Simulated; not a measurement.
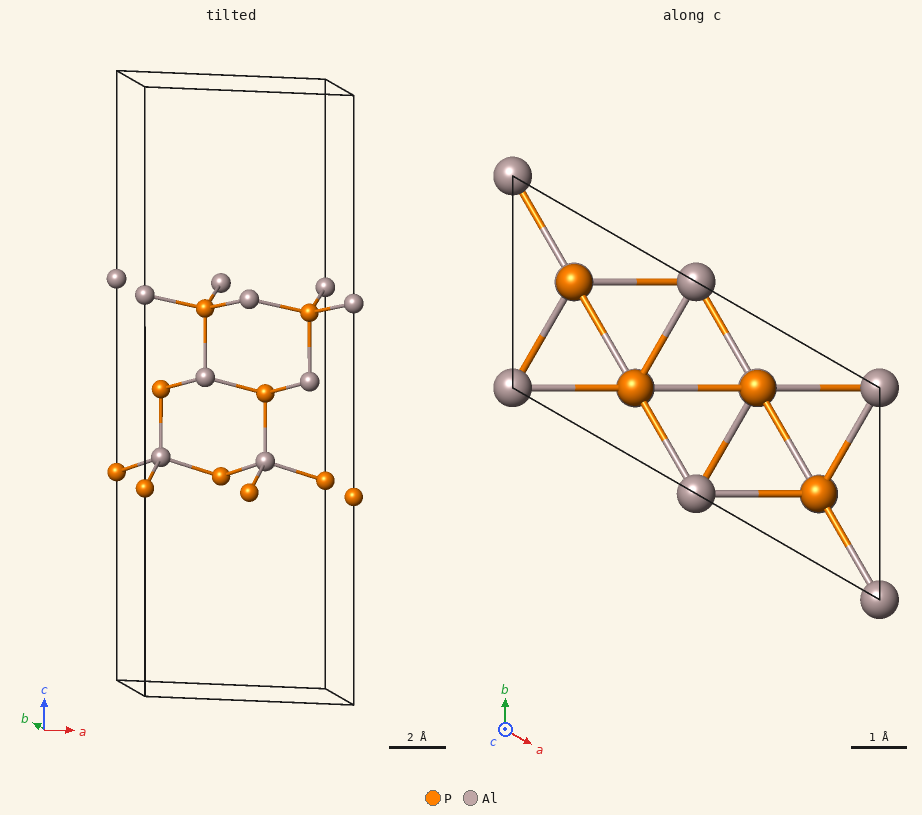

The image is a ball-and-stick drawing of a crystal, viewed slightly off an axis and along the c axis. The edges of the simulation cell are marked.

- Chemical formula AlP.
- In the cell are 6 Al, 6 P, which makes 6 formula units.
- The bonds build AlP layers parallel to (001).

Origin of the cell: a structure as deposited in the Crystallography Open Database, from which, or from its relaxed cell, a slab was cut. The atoms were relaxed in a fixed cell with the program, DFT PBEsol, scalar-relativistic, plane waves, PAW, but for four held in place.

Time and hardware: the PBEsol relaxation behind this needed 80 s of wall time on 2 threads of Intel Xeon 6975P-C (Granite Rapids). Shared host; development build.
